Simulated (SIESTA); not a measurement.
## A series of single points on ZnCdSeS

System: ZnCdSeS (4 atoms in the cell).
Method: Kohn-Sham DFT of a periodic cell, PBE, PseudoDojo 0.4 standard, converted to PSML, no spin polarisation (SIESTA 5.4.2).

The 7 runs differ only in the geometry, by an even scaling of the cell at fixed fractional positions. The structure derives from a Materials Project entry.

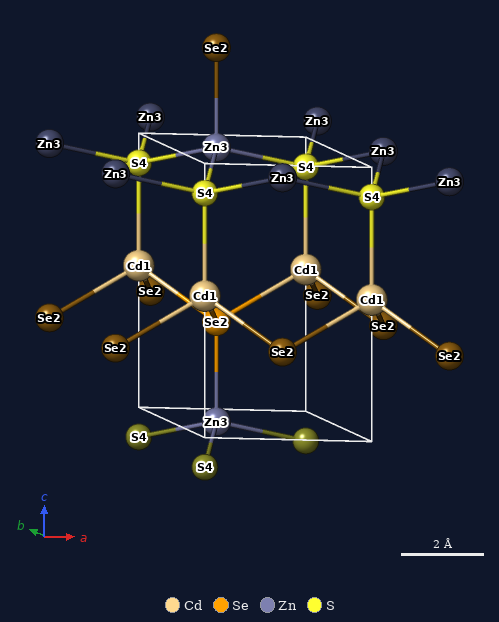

Figure 1. The structure of run 4 (ball-and-stick view of the cell of the calculation, seen slightly off an axis; neighbours outside the cell are drawn fainter; atoms are numbered from 1 in the order of the input). An atom can appear more than once, as a periodic image.

### Input of run 4
```
SystemName                      ZnCdSeS
SystemLabel                     ZnCdSeS
NumberOfSpecies                 4
NumberOfAtoms                   4
%block ChemicalSpeciesLabel
  1  48 Cd
  2  34 Se
  3  30 Zn
  4  16 S
%endblock ChemicalSpeciesLabel

LatticeConstant                 1.0 Ang
%block LatticeVectors
     4.1075228786     0.0000000000     0.0000000000
    -2.0537614393     3.5572191595     0.0000000000
     0.0000000000     0.0000000000     6.8276490000
%endblock LatticeVectors
AtomicCoordinatesFormat         Fractional
%block AtomicCoordinatesAndAtomicSpecies
     0.0000000000     0.0000000000     0.5169700000  1  Cd
     0.3333333333     0.6666666667     0.3535650000  2  Se
     0.3333333333     0.6666666667     0.9895030000  3  Zn
     0.0000000000     0.0000000000     0.8919620000  4  S
%endblock AtomicCoordinatesAndAtomicSpecies

%block kgrid.MonkhorstPack
    8   0   0  0.0
    0   8   0  0.0
    0   0   4  0.0
%endblock kgrid.MonkhorstPack
XC.Functional                   GGA
XC.Authors                      PBE
PAO.BasisSize                   DZP
PAO.EnergyShift                 0.003 Ry
Mesh.Cutoff                     800 Ry
OccupationFunction              FD
ElectronicTemperature           0.05 eV
MaxSCFIterations                120
SCF.MustConverge                false
SCF.Mixer.Method                Pulay
SCF.Mixer.Weight                0.25
SCF.Mixer.History               8
SCF.DM.Tolerance                5.0e-05
SCF.H.Tolerance                 1.0e-03 eV
WriteForces                     true
Charge.Mulliken                 end
Charge.Hirshfeld                end
Charge.Voronoi                  end
SaveRho                         true
SaveElectrostaticPotential      true
%block PAO.Basis
  Cd 5
  n=4 0 2
    2.625 0.000
  n=5 0 2
    7.565 0.000
  n=4 1 2
    2.973 0.000
  n=5 1 1
    7.565
  n=4 2 2
    4.575 0.000
  Se 4
  n=4 0 2
    5.139 0.000
  n=4 1 2
    6.735 0.000
  n=3 2 2
    2.657 0.000
  n=4 2 1
    6.735
  Zn 5
  n=3 0 2
    2.271 0.000
  n=4 0 2
    6.330 0.000
  n=3 1 2
    2.532 0.000
  n=4 1 1
    6.330
  n=3 2 2
    4.164 0.000
%endblock PAO.Basis
```

Command:
```bash
siesta ZnCdSeS.fdf > ZnCdSeS.out 2>&1
```

Lattice vectors (Å) and fractional positions of run 4:
```
   4.107523    0.000000    0.000000
  -2.053761    3.557219    0.000000
   0.000000    0.000000    6.827649
Cd  0.000000  0.000000  0.516970
Se  0.333333  0.666667  0.353565
Zn  0.333333  0.666667  0.989503
S   0.000000  0.000000  0.891962
```

Run 5 has the same physical settings and fractional positions; its lattice vectors (Å) are:
```
   4.134726    0.000000    0.000000
  -2.067363    3.580778    0.000000
   0.000000    0.000000    6.872867
```

### Results, with one run withheld

| run | volume per atom (Å³) | free energy per atom, from the lowest run given (meV) | pressure (GPa) | gap on the mesh (eV) |
| --- | --- | --- | --- | --- |
| 1 | 23.444 | 16.58 | 3.92 | 0.97 |
| 2 | 23.943 | 6.74 | 2.44 | 0.90 |
| 3 | 24.442 | 1.43 | 1.07 | 0.82 |
| 4 | 24.940 | 0.00 | −0.11 | 0.75 |
| 5 | 25.439 | ? | ? | ? |
| 6 | 25.938 | 7.10 | −2.12 | 0.62 |
| 7 | 26.437 | 15.03 | −2.97 | 0.56 |

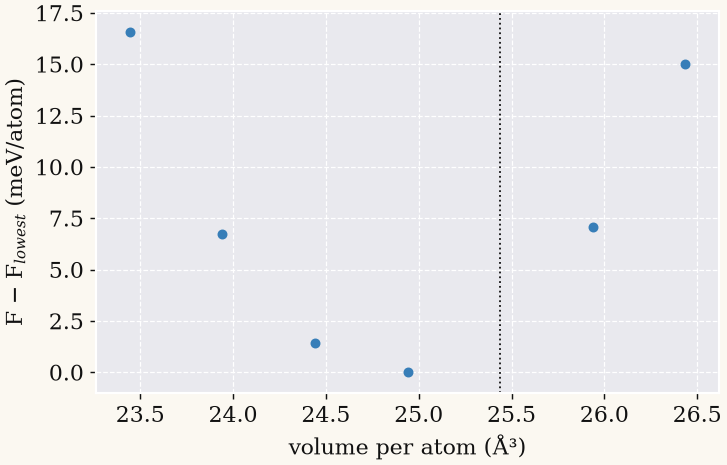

Figure 2. Free energy per atom of the runs given; the dotted line marks run 5.

Fit the runs given and predict run 5.

A cubic polynomial in V^(−2/3) (the Birch–Murnaghan form), fitted to the 6 runs given, misses them by at most 0.04 meV per atom. With x = V^(−2/3) − 0.11752 Å⁻², it reads F = −0.015474 + 301.85 x + 7.1831e+05 x² + 2.8014e+06 x³ (meV per atom). At run 5 it gives 2.01 meV per atom, and the run itself gives 1.98. The slope of the fit gives a pressure −dF/dV of −1.17 GPa there, and the run prints −1.15 GPa. The fit has its minimum at 24.889 Å³ per atom, where V d²F/dV² gives 56.4 GPa. Cell shape and fractional positions are held, so this is the stiffness under even scaling; the relaxed bulk modulus wasn't computed. The gap on the mesh goes, without turning, from 0.97 eV in run 1 to 0.56 eV in run 7; run 5 has 0.69 eV. These are gaps of this functional on this mesh, which can miss the band edges; they aren't the measured gap.

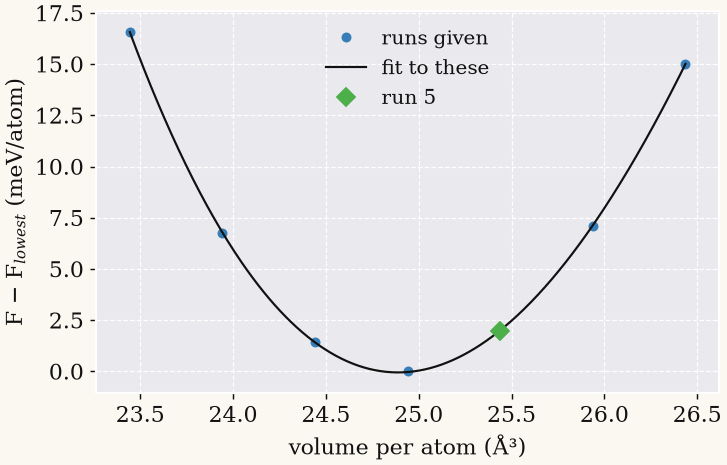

Figure 3. The fit and the withheld run.

### Some lines of the output (run 5)
```
[...]
outcell: Cell volume (Ang**3)        :    101.7565
stepf: Fermi-Dirac step function
siesta: Etot    =    -14044.457684
siesta: FreeEng =    -14044.459593
        iscf     Eharris(eV)        E_KS(eV)     FreeEng(eV)     dDmax    Ef(eV) dHmax(eV)
siesta: E_KS(eV) =           -14059.1737
siesta: E_KS - E_eggbox =    -14059.1737
siesta: Etot    =    -14059.173706
siesta: FreeEng =    -14059.173720
siesta:         Fermi =      -3.893036
siesta: Cell volume =        101.756456 Ang**3
    Orbital volume contribution        =           2.718503 eV
```

Notes: Points of doubt noted for this run: mulliken charges of long orbitals; valence orbitals made in semicore potential. With a small basis of atomic orbitals these values can differ much from converged plane-wave results.

Timing: 7 timed runs behind this (PBE single point; inputs of 4 atoms) took 66 to 75 s of wall time each (median 69 s), on one thread of Arm Neoverse V2. The hosts were shared, so the times are rough.
